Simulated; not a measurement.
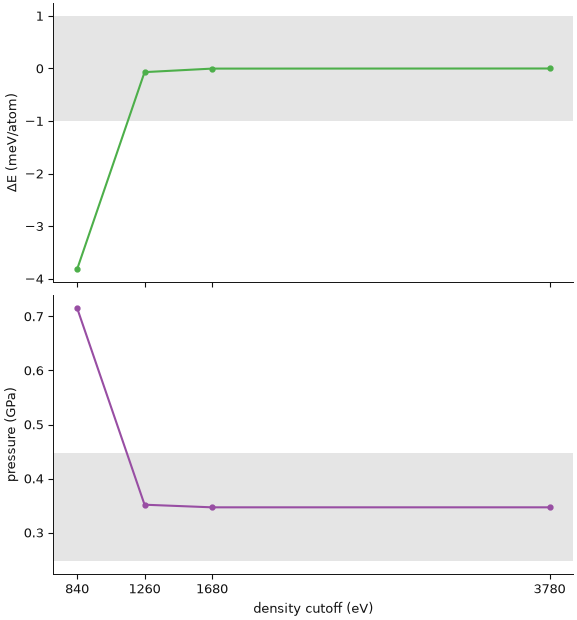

One cell, run at 4 values of the density cutoff.
AlNi (Cmmm, 2 atoms in the cell); DFT PBEsol, scalar-relativistic, plane waves, PAW; cutoff 420 eV, 16×16×14 k-mesh, Gaussian smearing of 0.1 eV, no spin polarisation.
ΔE is the free energy less its value at the largest setting, 3780 eV.
Dashed lines or grey bands mark the tolerance: 1 meV/atom and 0.1 GPa.

Question: What is enough for the free energy to 1 meV/atom?

Answer: The free energy is within 1 meV/atom of the largest setting's value from 1260 eV on. It is off by −3.8 meV/atom at 840 eV.

Question: How does the pressure behave (tolerance 0.1 GPa)?

Answer: The pressure is within 0.1 GPa of the largest setting's value from 1260 eV on. It is 0.72 GPa at 840 eV and 0.35 GPa at 3780 eV.

Cost: 4 timed runs behind this (PBEsol single point; inputs of 2 atoms) needed 12 to 35 s of wall time each, on one thread of Intel Xeon Platinum 8259CL (Skylake/Cascade Lake). The hosts were shared with other jobs. The program was a development build.
